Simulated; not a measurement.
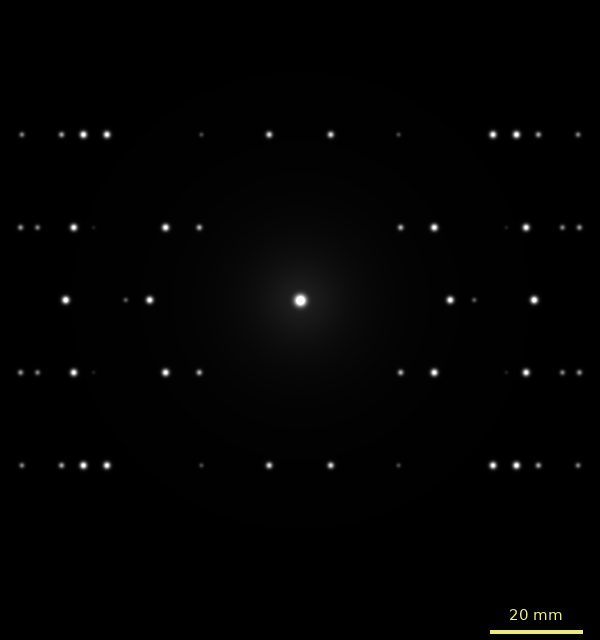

Simulated X-ray rotation photograph: Cu Kα radiation (λ = 1.5418 Å), cylindrical film of radius 57.3 mm unrolled, rotation axis vertical and normal to the beam, kinematic intensities without Lorentz or polarisation factors, the film spanning ±63° about the beam; spots down to d = 1.42 Å.

Question: Measure the layer lines and find the identity period along the axis.

Answer: The first layer line lies 15.9 mm from the equator, so tan ν = 0.278, sin ν = 0.268 and the period is λ/sin ν = 5.76 Å. Further lines follow at 36.3 mm.

The crystal is Si, space group Ia-3 (No. 206), a = 6.648 Å. Structure: coordinates from a relaxation with the program, DFT r2SCAN, scalar-relativistic, plane waves, PAW.

Question: About which axis was it rotated?

Answer: About [111] (or an equivalent direction), whose length in the conventional cell is 11.515 Å; the I centring shortens the period to 1/2 of it.

The r2SCAN cell relaxation behind this (8 atoms in its input) took 46 s (wall time) on one thread (processor not recorded). The program was a development build.
